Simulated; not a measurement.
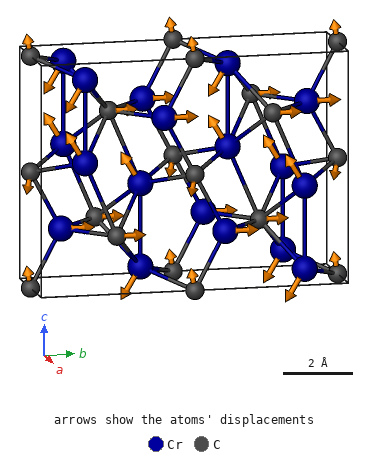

The lowest optical mode of crystalline Cr$_{3}$C$_{2}$, space group Cmcm (No. 63), at the zone centre. Displacements are drawn as orange arrows; their common scale and sign are arbitrary. The picture is a ball-and-stick view of the conventional cell (2 times the calculation's cell), seen slightly off an axis. Lengths and directions refer to the drawn axes.

The calculation used DFT PBE, scalar-relativistic, plane waves, PAW. Set-up: plane-wave cutoff 420 eV; k-point mesh 14 × 14 × 6; occupations fermi dirac; smearing width 0.15 eV; no spin polarisation.

The frequencies depend somewhat on the k-mesh and the smearing.

Q: Is this crystal at a minimum with respect to the drawn distortion?

A: Yes: this softest mode has a real frequency, and so have all others here. That speaks for this wave vector alone: the rest of the zone isn't judged here. This is the B₂u mode at 4.64 THz, the lowest optical level, infrared-active by symmetry. The kinetic energy is shared as Cr 93 %, C 7 %. In this calculation the crystal has no gap, so free carriers would screen its infrared response.

Timing: the PBE phonon run behind this took 17 min of wall time on 4 threads of Intel Xeon Platinum 8259CL (Skylake/Cascade Lake), with a peak memory of 5.6 GiB. The command was `dft run input.yaml --threads 4 --pin off --max-ram 8192MiB --backend cpu --events-out ev --progress --plain --runs-dir out`. The host was shared with other jobs. The program was a development build.
